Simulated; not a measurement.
```yaml
crystal:
  lattice:
    - [2.72525, 2.72525, 5.45050]
    - [-2.72525, 2.72525, 0.00000]
    - [-2.72525, -2.72525, 0.00000]
  atoms:
    - { symbol: Ga, position: [0.00000, 0.00000, 0.00000] }
    - { symbol: Ga, position: [0.50000, 0.50000, 0.00000] }
    - { symbol: P, position: [0.22248, 0.50000, 0.30032] }
    - { symbol: P, position: [0.72248, 0.00000, 0.30032] }
```

Space group Cm; changed on purpose from its base cell (atom 2 (P) moved by (-0.300, -0.150) A along [1 1 0] and z); not relaxed (largest force 1.9 eV/Å); computed pressure about 3 GPa in this cell.

Level of theory: DFT r2SCAN, scalar-relativistic, plane waves, PAW.

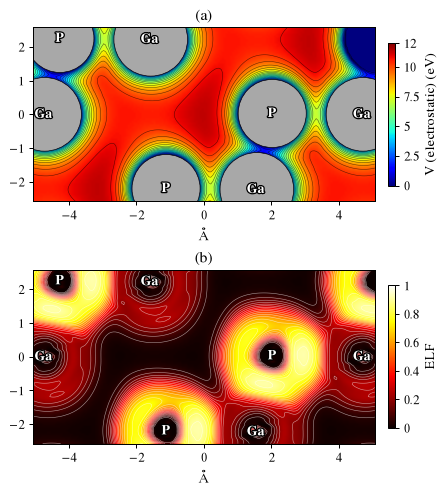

GaP. (a) electrostatic potential energy of an electron; (b) electron localisation function on the (111) plane of the conventional cell. Grey discs cover the atomic cores in the potential map.

Core electrons are frozen (PAW), and the valence fields are smoothed inside the atomic spheres.

Question: Describe what can be read from this map.

Answer: The plane passes through Ga and P nuclei.
Ga–P (2.30 Å): the ELF peaks at about 0.90 in the valence shell of P, 0.9 Å from its nucleus, and is about 0.80 at the midpoint.
Outside the cores the potential energy rises away from the atoms and is highest about 2.1 Å from the nearest atoms; its zero is arbitrary.

Run time: the r2SCAN single point behind this (2 atoms in its input) took 12 s on 2 threads of Arm Neoverse V1, with a peak memory of 0.53 GiB. Launch command: `dft run input.yaml --threads 2 --pin off --max-ram 5120MiB --backend cpu --events-out ev --progress --plain --runs-dir out`. The host was shared, so the time is rough. The program was a development build.
